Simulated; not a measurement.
**Geometry relaxation, with input and output: WSe2 (part 2 of 2)**

Continued. System: WSe2 (P-6m2, 3 atoms in the cell). Method: DFT PBEsol, scalar-relativistic, plane waves, PAW, no spin polarisation; cutoff 420 eV, 12×12×2 k-mesh, Gaussian smearing of 0.02 eV. The structure derives from a Materials Project entry.

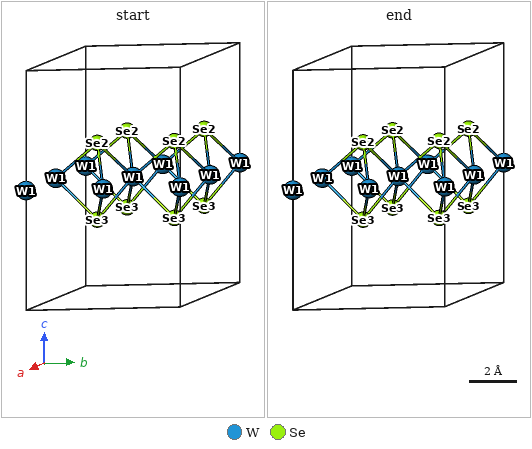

**Figure 1.** Before (left) and after (right) the relaxation, at one scale (ball-and-stick view of the 2 × 2 repeat of the cell, with the vacuum cut short, seen slightly off an axis). After 3 geometry steps the energy has fallen by 6.5 meV per atom. The largest force component goes from 0.13 to 0.0012 eV/Å. The largest moves relative to the cell, 0.011 Å, are those of Se2 and Se3. W stays in place. In the plane the drawn cell goes a 6.636 → 6.541 Å (−1.4 %), b 6.636 → 6.541 Å (−1.4 %). Among the contacts that change: W1–Se2 2.536 → 2.523 Å. The space group stays P-6m2 (No. 187). A last SCF at the same geometry on a re-selected plane-wave basis shifts the energy by +0.1 meV per atom. (Atoms are counted from 1 in the order of the input.)

```
basis re-selected at this cell: Δ(F+E_penalty+E_count) = +3.302e-4 eV, ΔP = +0.000 GPa vs the last step (what re-selecting the basis moved, of the pressure what is left beyond the Pulay correction that the steps carried, after the strain that the cell walked since its last selection, with what the two solves' SCF thresholds leave and, on support functions, any second-order correction that the steps lacked; it is no measure of the basis error at this ecutwfc). This SCF's stress stands 4.51e-3 GPa from its target on what of the cell is left free (relax.cell.stress_tol is 5.00e-2 GPa) and its largest allowed force component is 1.22e-3 eV/Å (relax.f_tol is 5.00e-3 eV/Å): within both
WARN: The output density's exchange-correlation potential varies sharply where the density is thin. Do not read a vacuum level from v_tot or v_xc, or from such a field of the output density. On a cell that repeats whose density bears no net charge and no dipole along the vacuum's axis use v_es (v_loc + v_h of the components); under efield.dipole_correction with no amplitude use v_es + v_field, which holds any external_charges[].barrier, or the levels of the report's work_function block, which leave it out; under a non-zero efield.amplitude the vacuum is tilted and has no level; on a cell that repeats and bears such a dipole with no correction it is tilted too, and efield.dipole_correction with no amplitude gives each side of its ramp a level where efield: is served; in a cell that repeats whose density bears a net charge (total_charge, or a fill off its count) it is curved and has none; of a slab under crystal.periodic whose density bears no net charge use v_es, which has a level on each side, short of where the two are joined; of another it falls or rises all the way out and has none; of a slab beside external_charges read slab_vacuum_level instead, which it has where they leave it neutral. The grid or the basis barely resolves most such structure, and the values can differ between equally converged runs; as a rule a tighter scf.convergence.dr2_threshold does not remove it. Where the density itself ripples (under the LDA too) a higher basis.ecutwfc lessens it. The files hold the spikes' plane waves up to the density's cutoff. Files: v_tot_of_output_density and the like, and their columns of v_z.tsv (output.write_potential); v_xc_of_output_density and the like, and their columns of v_comp_z.tsv (output.write_potential_components). Measured: with its Gaussian average of σ = 0.25 Å subtracted twice, the exchange-correlation potential is over 0.1 eV at 336 of the grid points where the equally averaged density (valence and model cores) is under 1e-3 e/Å³, and 0.942 eV at the most among them, at an averaged density of 3.7e-8 e/Å³. The input density's (outcome.potential() and, of a run that writes arrays, v_tot and v_xc) is over 0.1 eV, so measured, at 405 points of its own thin density, 0.551 eV at the most. See output.write_potential in the manual, Limitations
SCF converged after 7 iterations
Free energy (F): -21106.725278 eV
Harris-Foulkes:  -21106.725278 eV  (|F-HF|=1.82e-11)
Internal energy: -21106.725278 eV  (E = F + TS)
E sigma→0 (E₀):  -21106.725278 eV
Fermi energy:    2.658384 eV
--- Per-component energies (eV) ---
  E_band       = -1339.293739
  E_kinetic    = 690.062672
  E_local      = -32682.580029  (includes V_loc(G=0)·N_el)
  E_nonlocal   = -1181.136082
  E_hartree    = 15981.515465
  E_xc         = -472.960462
  E_vxc        = -436.207149  (∫ρ·V_xc dr)
  E_paw        = -12172.258237  (= ΣΔE_a)
  E_vpaw       = 307.537322  (= ΣTr[D̂ρ^β])
  E_aug_tail   = -0.001276  (compensation charges beyond the density's cutoff)
  E_ewald      = 8728.393977
  E_core_change = 2.238693  (= ΣΔE_core)
  E_smearing   = -0.000000  (= −TS)
  E_closure    = -0.000000  (closes the sum)
  Σ components = -21106.725278   (vs F -21106.725278, Δ=0.00e0)
--- Forces (eV/Å), atoms counted from 1 ---
  atom   1  W     -0.00000000    -0.00000000     0.00000000
  atom   2  Se     0.00000000     0.00000000    -0.00122353
  atom   3  Se     0.00000000     0.00000000     0.00122353
  max |Σ_I F_I| component: 9.25e-18 eV/Å
--- Stress (GPa, compression-positive) ---
       -0.004511      -0.000000      -0.000000
       -0.000000      -0.004511       0.000000
       -0.000000       0.000000      -0.004332
  P = ⅓ Tr σ = -0.0045 GPa (-0.045 kbar)
--- Band table (eV; the first three rows and the last of 38) ---
  k-point 0: bands = ["-72.0655", "-45.7226", "-45.7226", "-45.7220", "-45.7220", "-45.6897", "-45.6897", "-45.6885", "-45.6885", "-45.6763", "-45.6741", "-36.3670", "-36.2116", "-36.2116", "-13.0860", "-11.7932", "-4.4977", "-0.5245", "-0.5245", "-0.4355", "0.6408", "0.6408", "1.3992", "4.8754", "4.8754", "5.0623", "5.0623", "6.1713"]
  k-point 1: bands = ["-72.0655", "-45.7226", "-45.7226", "-45.7220", "-45.7220", "-45.6897", "-45.6897", "-45.6885", "-45.6885", "-45.6763", "-45.6741", "-36.3670", "-36.2116", "-36.2116", "-13.0860", "-11.7932", "-4.4977", "-0.5245", "-0.5245", "-0.4355", "0.6408", "0.6408", "1.3992", "4.8753", "4.8753", "5.0623", "5.0623", "6.2559"]
  k-point 2: bands = ["-72.0648", "-45.7225", "-45.7222", "-45.7220", "-45.7217", "-45.6898", "-45.6898", "-45.6887", "-45.6885", "-45.6762", "-45.6740", "-36.3634", "-36.2288", "-36.2156", "-12.9779", "-11.7389", "-4.3594", "-0.8461", "-0.6702", "-0.4186", "0.4577", "0.6707", "1.3746", "4.5817", "4.6210", "4.9194", "5.0622", "6.4837"]
  k-point 37: bands = ["-72.0528", "-45.7207", "-45.7193", "-45.7192", "-45.7191", "-45.6918", "-45.6909", "-45.6898", "-45.6896", "-45.6740", "-45.6714", "-36.4010", "-36.3722", "-36.3071", "-10.6910", "-10.6055", "-3.6878", "-3.5362", "-2.6430", "-1.9407", "-1.5420", "-0.5661", "1.8151", "3.5078", "4.6210", "5.4369", "6.9427", "7.6287"]
--- Relaxed structure (4 steps of the walk, 4 accepted, 1 SCFs on fresh bases) ---
  F+E_penalty+E_count = -21106.72527829 eV   max|allowed force component| = 1.224e-3 eV/Å   (the final SCF, on the basis selected at the relaxed cell)
  cell:  # Å, volume = 154.3121 Å³
    - [3.2702526708126975, 2.8452741692707364e-11, 8.710172710188674e-19]
    - [-1.6351263354309893, 2.832121889703479, -4.355086355159997e-19]
    - [4.373056859500923e-18, -1.7772851065179212e-32, 16.66121688211583]
  atoms:
    - { symbol: W, position: [3.7007434429898756e-17, 3.289549685743081e-17, -8.430255201182025e-36] }
    - { symbol: Se, position: [0.3333333333333334, 0.6666666666666669, 0.10039927298270204] }
    - { symbol: Se, position: [0.3333333333333334, 0.6666666666666669, 0.899600727017298] }
```

Trajectory as extended XYZ (Å, eV, eV/Å), 5 frames, from step=1 to step=5:
```
3
Lattice="3.3179 0.0000 0.0000 -1.6590 2.8734 0.0000 0.0000 0.0000 16.6581" Properties=species:S:1:pos:R:3:forces:R:3 step=1 energy=-21106.70607 pressure_GPa=-1.09
W     0.0000    0.0000    0.0000    0.0000   0.0000   0.0000
Se    0.0000    1.9156    1.6623    0.0000   0.0000  -0.1305
Se    0.0000    1.9156   14.9959    0.0000   0.0000   0.1305
3
Lattice="3.2251 0.0000 0.0000 -1.6126 2.7930 0.0000 0.0000 0.0000 16.6637" Properties=species:S:1:pos:R:3:forces:R:3 step=2 energy=-21106.70857 pressure_GPa=0.78
W     0.0000    0.0000    0.0000    0.0000   0.0000   0.0000
Se    0.0000    1.8620    1.6930    0.0000   0.0000  -0.0508
Se    0.0000    1.8620   14.9707    0.0000   0.0000   0.0508
3
Lattice="3.2723 0.0000 0.0000 -1.6362 2.8339 0.0000 0.0000 0.0000 16.6614" Properties=species:S:1:pos:R:3:forces:R:3 step=3 energy=-21106.72555 pressure_GPa=-0.06
W     0.0000    0.0000    0.0000    0.0000   0.0000   0.0000
Se    0.0000    1.8893    1.6724    0.0000   0.0000  -0.0089
Se    0.0000    1.8893   14.9890    0.0000   0.0000   0.0089
3
Lattice="3.2703 0.0000 0.0000 -1.6351 2.8321 0.0000 0.0000 0.0000 16.6612" Properties=species:S:1:pos:R:3:forces:R:3 step=4 energy=-21106.72561 pressure_GPa=-0.00
W     0.0000    0.0000    0.0000    0.0000   0.0000   0.0000
Se    0.0000    1.8881    1.6728    0.0000   0.0000  -0.0013
Se    0.0000    1.8881   14.9884    0.0000   0.0000   0.0013
3
Lattice="3.2703 0.0000 0.0000 -1.6351 2.8321 0.0000 0.0000 0.0000 16.6612" Properties=species:S:1:pos:R:3:forces:R:3 step=5 energy=-21106.72528 pressure_GPa=-0.00
W     0.0000    0.0000    0.0000    0.0000   0.0000   0.0000
Se    0.0000    1.8881    1.6728    0.0000   0.0000  -0.0012
Se    0.0000    1.8881   14.9884    0.0000   0.0000   0.0012
```

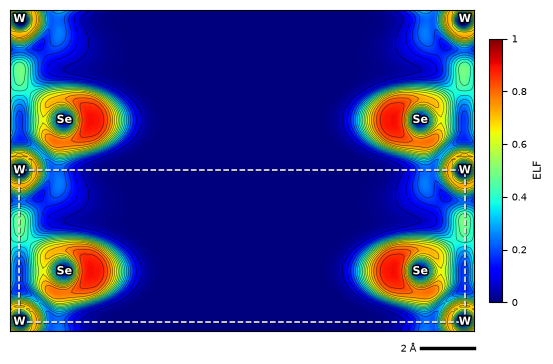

**Figure 2.** Electron localisation function on the (110) plane of the conventional cell. W–Se (2.52 Å): the ELF is about 0.55 at the midpoint. The strong features right at W lie inside the PAW spheres (semicore, d or f shells) and say nothing about bonding. The fields are those of the smooth PAW valence density.

The run was set up as follows.

Input file:
```yaml
crystal:
  lattice:
    - [3.3179375931, 0.0, 0.0]
    - [-1.6589687966, 2.8734182438, 0.0]
    - [0.0, 0.0, 16.65814242]
  atoms:
    - { symbol: W, position: [0.0, 0.0, 0.0] }
    - { symbol: Se, position: [0.33333333, 0.66666667, 0.09978652] }
    - { symbol: Se, position: [0.33333333, 0.66666667, 0.90021348] }
basis:
  ecutwfc: 420
kpoints:
  mp_grid: { grid: [12, 12, 2] }
hamiltonian:
  xc: pbesol
scf:
  occupations: { method: gaussian, width: 0.02 }
output:
  forces: true
  stress: true
  eigenvalues: true
  write_density: true
  write_potential: true
  elf: true
  volumetric_format: npy
relax:
  adjacent_minimum: "off"
  f_tol: 0.005
  max_steps: 80
  cell: { stress_tol: 0.05 }
```

Run as:
```bash
dft run input.yaml --threads 1 --pin off --max-ram 2560MiB --backend cpu --events-out ev --progress --plain --runs-dir out
```

Key numbers:

```csv
quantity,value
outcome,converged
space group (tolerance 0.01 Å),P-6m2 (187)
electrons treated,46
free energy,−21106.7253 eV
Fermi energy,2.658 eV
gap on the k-point mesh,1.69 eV
pressure,0.00 GPa
final volume,154.31 Å³
largest force (length of the vector) at the end,0.001 eV/Å
final cell,"a = 3.270 Å, b = 3.270 Å, c = 16.661 Å, α = 90.00°, β = 90.00°, γ = 120.00°"
hardware,"1 thread of Intel Xeon (Sapphire Rapids), 32 GiB of memory available, shared host"
wall time,58 s
peak memory,0.53 GiB
```

Remarks:

Warnings of the run: the exchange-correlation potential is rough where the density is thin. Spin–orbit coupling is left out, which matters for W.
